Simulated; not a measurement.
Consider Zr$_{18}$O$_{7}$ (slab).

```cif
data_structure
_symmetry_space_group_name_H-M 'P 1'
_symmetry_Int_Tables_number 1
_cell_length_a 5.6503
_cell_length_b 5.6503
_cell_length_c 30.6461
_cell_angle_alpha 90.000
_cell_angle_beta 90.000
_cell_angle_gamma 120.000
_cell_volume 847.33
loop_
_atom_site_label
_atom_site_type_symbol
_atom_site_fract_x
_atom_site_fract_y
_atom_site_fract_z
_atom_site_occupancy
O1 O 0.33333 0.66667 0.25660 1
Zr1 Zr 0.65288 0.99467 0.28875 1
Zr2 Zr 0.00533 0.65821 0.28875 1
Zr3 Zr 0.34179 0.34712 0.28875 1
O2 O 0.66667 0.33333 0.33117 1
Zr4 Zr 0.00326 0.34284 0.37166 1
Zr5 Zr 0.65716 0.66042 0.37166 1
Zr6 Zr 0.33958 0.99674 0.37166 1
O3 O 0.33333 0.66667 0.41458 1
Zr7 Zr 0.66022 0.00002 0.45747 1
Zr8 Zr 0.99998 0.66020 0.45747 1
Zr9 Zr 0.33980 0.33978 0.45747 1
O4 O 0.66667 0.33333 0.50000 1
Zr10 Zr 0.99998 0.33978 0.54253 1
Zr11 Zr 0.66022 0.66020 0.54253 1
Zr12 Zr 0.33980 0.00002 0.54253 1
O5 O 0.33333 0.66667 0.58542 1
Zr13 Zr 0.65716 0.99674 0.62834 1
Zr14 Zr 0.00326 0.66042 0.62834 1
Zr15 Zr 0.33958 0.34284 0.62834 1
O6 O 0.66667 0.33333 0.66883 1
Zr16 Zr 0.00533 0.34712 0.71125 1
Zr17 Zr 0.65288 0.65821 0.71125 1
Zr18 Zr 0.34179 0.99467 0.71125 1
O7 O 0.33333 0.66667 0.74340 1
```

Method: DFT PBE, scalar-relativistic, plane waves, PAW.

Question: What can the converged valence pseudo-density and electron localisation function tell about the bonding?

Answer: Zr–O (2.08 Å): ρ is about 0.72 e/Å³ halfway; the ELF peaks at about 0.80 in the valence shell of O, 0.6 Å from its nucleus, and drops to about 0.20 between the two atoms; no shared electron pair shows on this line.
Zr–O (2.27 Å): ρ at the midpoint is about 0.42 e/Å³; the ELF peaks at about 0.80 in the valence shell of O, 0.6 Å from its nucleus, and drops to about 0.10 between the two atoms: no shared electron pair shows on this line.
Zr–Zr (3.22 Å): ρ at the midpoint is about 0.15 e/Å³; the ELF is about 0.10 at the midpoint: no shared electron pair shows on this line.
Zr–Zr (3.27 Å): the density is about 0.17 e/Å³ at the midpoint; the ELF is about 0.30 at the midpoint: no shared electron pair shows on this line.

Question: Metal or insulator at this level of theory?

Answer: It has no gap at the Fermi level at this level of theory.

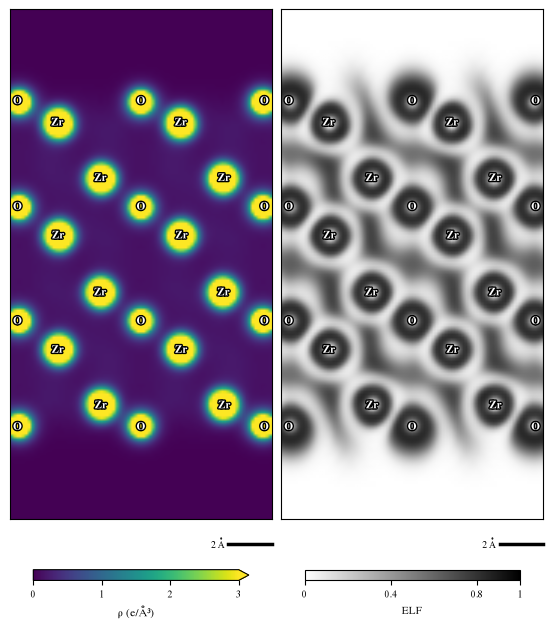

Computed valence pseudo-density and electron localisation function on the (010) plane of the calculation cell, a cut from vacuum to vacuum, in this order. 

Core electrons are frozen (PAW), and the valence fields are smoothed inside the atomic spheres.

The PBE relaxation behind this (25 atoms in its input) took 2.8 min (wall time) on 4 threads of Intel Xeon Platinum 8488C (Sapphire Rapids), with a peak memory of 2.9 GiB. Launch command: `dft run input.yaml --threads 4 --pin off --max-ram 10240MiB --backend cpu --events-out ev --progress --plain --runs-dir out`. The host was shared with other jobs. The program was a development build.
